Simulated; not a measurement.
CuRhO$_{2}$

The calculation's input:

```
crystal:
  lattice:
    - [1.5106607038, 0.8907070711, 5.6743020733]
    - [-1.5106607038, 0.8907070711, 5.6743020733]
    - [0.0, -1.7814141421, 5.6743020733]
  atoms:
    - { symbol: Cu, position: [0.0, 0.0, 0.0] }
    - { symbol: Rh, position: [0.5, 0.5, 0.5] }
    - { symbol: O, position: [0.8906275734, 0.8906275734, 0.8985593953] }
    - { symbol: O, position: [0.1093724266, 0.1093724266, 0.1014406047] }
kpoints:
  mp_grid: { grid: [10, 10, 10] }
  band_path:
    path:
      - [0.0, 0.0, 0.0]
      - [0.5, 0.5, 0.5]
      - [0.8169065081, 0.1830934919, 0.5]
      - [0.5, -0.1830934919, 0.1830934919]
      - [0.5, 0.0, 0.0]
      - [0.341546746, -0.341546746, 0.0]
      - [0.658453254, 0.0, 0.341546746]
      - [0.5, 0.0, 0.5]
      - [0.1, 0.4, 0.4]
      - [0.041667, 0.40625, -0.322917]
      - [0.424479, 0.424479, 0.096354]
    npoints: 1
hamiltonian:
  xc: pbe
scf:
  occupations: { method: fermi_dirac, width: 0.02 }
  n_extra_bands: 5
output:
  forces: true
  stress: true
  eigenvalues: true
  write_density: true
  write_potential: true
  elf: true
  volumetric_format: npy
```

Command:

```sh
dft run input.yaml --threads 4 --pin off --max-ram 4608MiB --backend cpu --events-out ev --progress --plain --runs-dir out
```

Below, planes, directions and counts refer to the conventional cell (a = 5.34 Å, b = 3.02 Å, c = 5.95 Å, α = 90.00°, β = 107.43°, γ = 90.00°).

Space group C2/m; a cell that goes back to a database of computed crystals (as listed there, or changed since), not necessarily the ambient phase; started from the database structure prototype, which need not be the ambient phase; changed on purpose from its base cell (uniaxial x strain -2.1%); computed pressure about 9 GPa in this cell; computed without spin polarisation.

Computed with DFT, PBE, plane waves, PAW.

In a PAW calculation such maps are meaningful between the atoms, not at the nuclei.

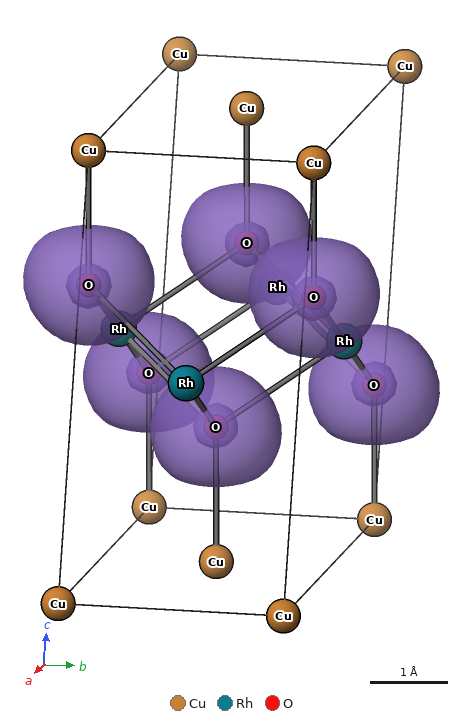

Figure 1. Isosurface of the electron localisation function at 0.6 (purple), seen at an oblique angle. Only the valence region is drawn (cores and ρ < 0.01 e/Å³ removed). Sticks mark near contacts.

What do the ELF domains correspond to?

Answer. The surface consists of four regions wrapped around O (the valence shell of each), counted in one cell of 8 atoms. Any copies at cell faces, edges or corners count once. Profiles from the grid: Cu–O (1.82 Å): the ELF peaks at about 0.85 in the valence shell of O, 0.6 Å from its nucleus, and is about 0.25 at the midpoint: no shared electron pair shows on this line. Rh–O (2.04 Å): the ELF peaks at about 0.85 in the valence shell of O, 0.6 Å from its nucleus, and is about 0.15 at the midpoint.

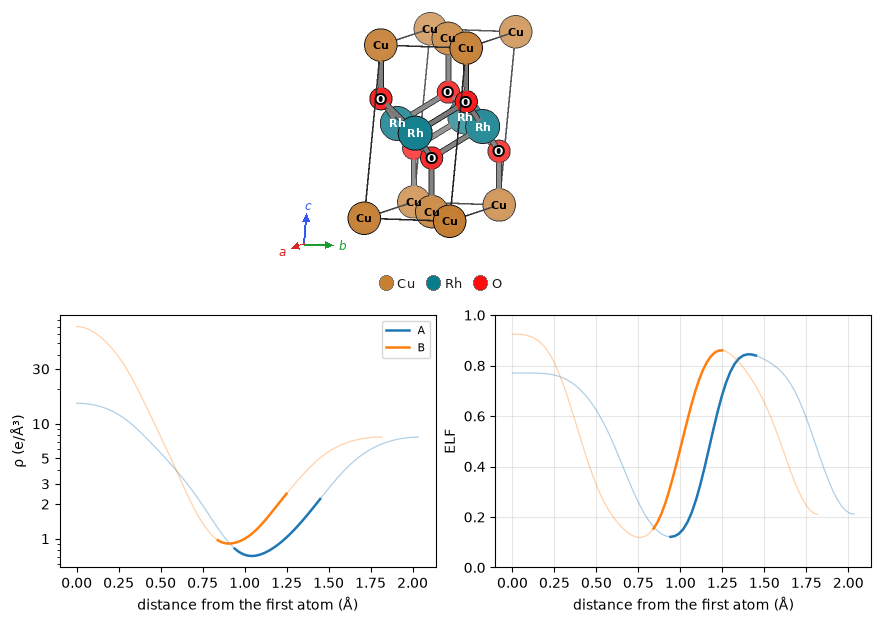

Figure 2. Valence pseudo-density and electron localisation function along straight lines between neighbouring atoms. Thin, pale parts lie inside the atomic spheres. The structure is drawn too.

Which curve belongs to which contact (Cu–O and Rh–O)? The first atom named is at distance zero.

Answer. Curve A: Rh–O (2.04 Å): ρ at the midpoint is about 0.71 e/Å³; the ELF peaks at about 0.85 in the valence shell of O, 0.6 Å from its nucleus, and is about 0.15 at the midpoint. Curve B: Cu–O (1.82 Å): ρ at the midpoint is about 0.91 e/Å³; the ELF peaks at about 0.85 in the valence shell of O, 0.6 Å from its nucleus, and is about 0.25 at the midpoint (no localised pair shows between them).

Metal or insulator at this level of theory?

Answer. It is gapped, with a Kohn–Sham gap of 0.67 eV at the computed k-points (the band edges may lie off the mesh, which would make the gap smaller).

Run time: the PBE single point behind this (4 atoms in its input) took 5.4 s of wall time on 4 threads of Arm Neoverse V2, with a peak memory of 0.52 GiB. The host was shared with other jobs. The program was a development build.
